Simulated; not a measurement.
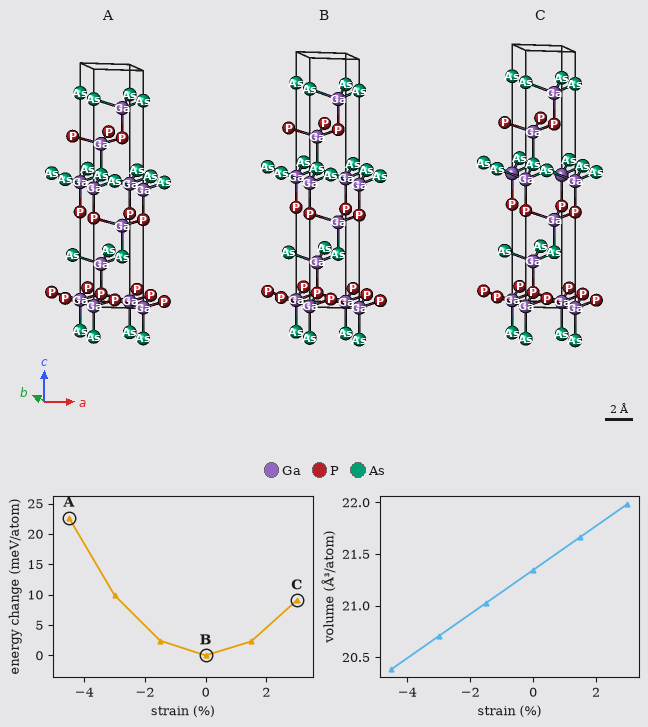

Members of a series of calculations on a crystal of Ga2AsP (set up in R3m), marked on the first curve. A ball-and-stick model of the cell of the calculation, seen slightly off an axis.

All numbers below come from DFT PBEsol, scalar-relativistic, plane waves, PAW. Settings: plane-wave cutoff 420 eV; k-point mesh 12 × 12 × 2; occupations gaussian; smearing width 0.02 eV; no spin polarisation.

### Which kind of strain is it, and how does the structure respond?

Strain along c alone, the other axes held, atoms relaxed. A (strain −4.5 %): energy change 22.7 meV/atom, volume 20.38 Å³ per atom. B (strain 0.0 %): energy change 0.0 meV/atom, volume 21.34 Å³ per atom. C (strain 3.0 %): energy change 9.0 meV/atom, volume 21.98 Å³ per atom. The rest compares A with C. Cell: a = b unchanged at 3.922 Å, c 18.361 → 19.803 Å (+7.9 %). Volume +7.9 %. Near-neighbour distances before and after: As–Ga 2.390 → 2.437 to 2.500 Å, Ga–P 2.299 → 2.401 Å, Ga–P 2.360 → 2.401 Å.

Wall times with 12 atoms in the input, where recorded: PBEsol single point, 38 s; PBEsol relaxation (5 runs), 2.1 to 3.1 min each. They ran on one thread of Intel Xeon 6975P-C (Granite Rapids). The times give a sense of scale, and aren't a controlled comparison. The hosts were shared, and the program was a development build.
